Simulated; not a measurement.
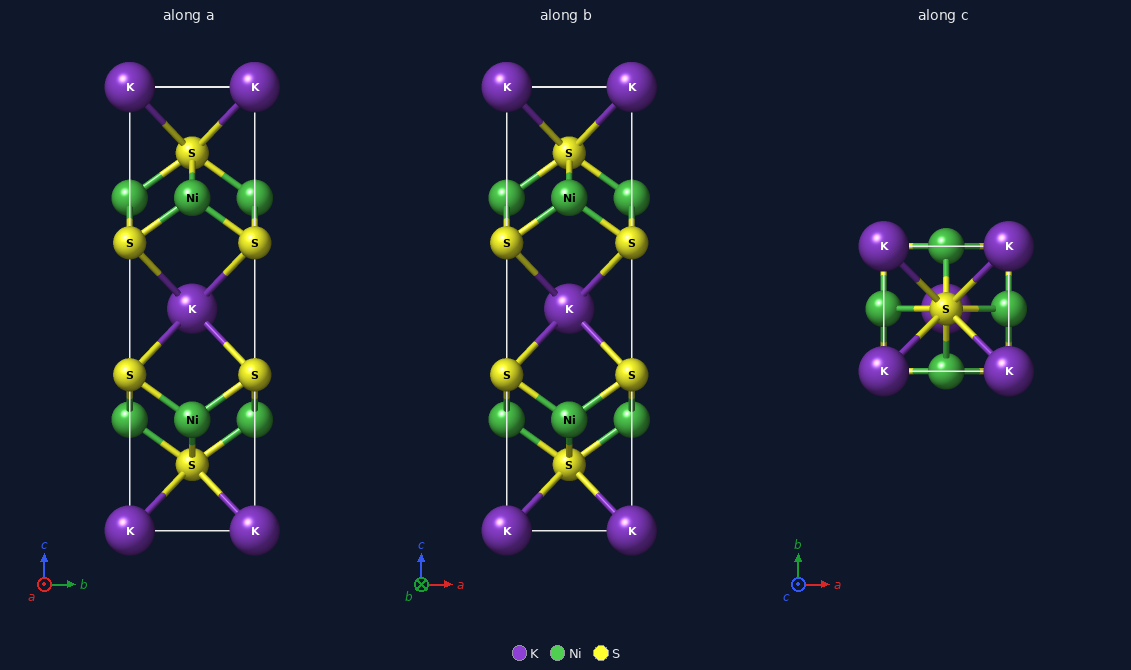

Shown here is a ball-and-stick view of the crystal, taken along the a axis, along the b axis and along the c axis. One conventional unit cell is outlined, and atoms on its boundary appear in each equivalent place.

Connected in the drawing: K–S up to 4.00 Å, Ni–S up to 2.87 Å (cut-off distances).

The composition is KNi2S2.

**Which prototype does it follow?**

ThCr₂Si₂ type.

**To which atoms is each S bonded?**

Four Ni and four K.

**What kind of network do the bonds form?**

With all bonds counted the structure is a three-dimensional framework. Leaving out the bonds to K, what remains is NiS layers parallel to (001).

Provenance: a structure as deposited in the Crystallography Open Database. This is the structure after a relaxation with the program, DFT r2SCAN, scalar-relativistic, plane waves, PAW.

Time and hardware: a run of the r2SCAN cell relaxation behind this (5 atoms in its input) took 28 min on one thread of Intel Xeon at 2.5 GHz (Skylake/Cascade Lake), with a peak memory of 1.7 GiB. The host was shared, and the program was a development build.
